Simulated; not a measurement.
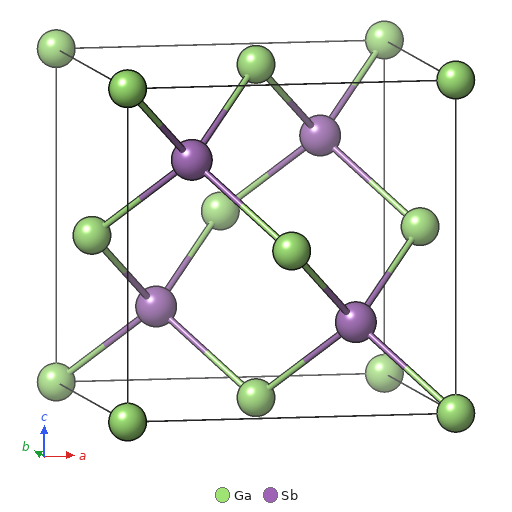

System: GaSb, space group F-43m (No. 216). The picture shows the conventional cell.

The given structure:
```yaml
crystal:
  lattice:
    - [0.00000, 3.05900, 3.05900]
    - [3.05900, 0.00000, 3.05900]
    - [3.05900, 3.05900, 0.00000]
  atoms:
    - { symbol: Ga, position: [0.00000, 0.00000, 0.00000] }
    - { symbol: Sb, position: [0.25000, 0.25000, 0.25000] }
```

How it was computed, with an electronic-structure code: volume and cell lengths of one structure relaxed by several density functionals; plane waves with PAW datasets, Γ-centred k mesh. All runs: no spin polarisation.

- occupations: Gaussian
- smearing width: 0.1 eV

The space group named is that of the starting cell.

What does the calculation give for the volume by functional? The cases: LDA; PBE+D3(BJ); PBE.

LDA gives 27.67 Å³/atom, PBE+D3(BJ) 28.78 Å³/atom and PBE 29.99 Å³/atom.

```csv
functional,volume (Å³/atom)
LDA,27.67
PBE+D3(BJ),28.78
PBE,29.99
```

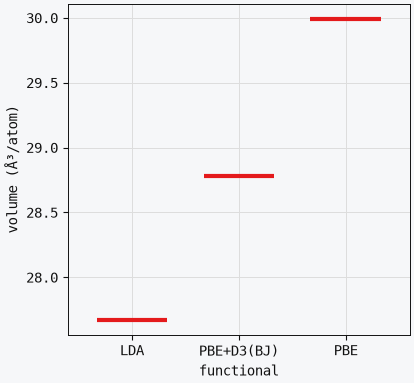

Caveats: the gap is small or closes, and spin-orbit coupling could change it.

Cost: 3 of the runs behind this (inputs of 2 atoms) needed 9.5 to 49 s of wall time each, on 1 to 2 threads of AMD EPYC 9R45 (Zen 5) or Intel Xeon Platinum 8488C (Sapphire Rapids). The hosts were shared, so the times are rough. The program was a development build.
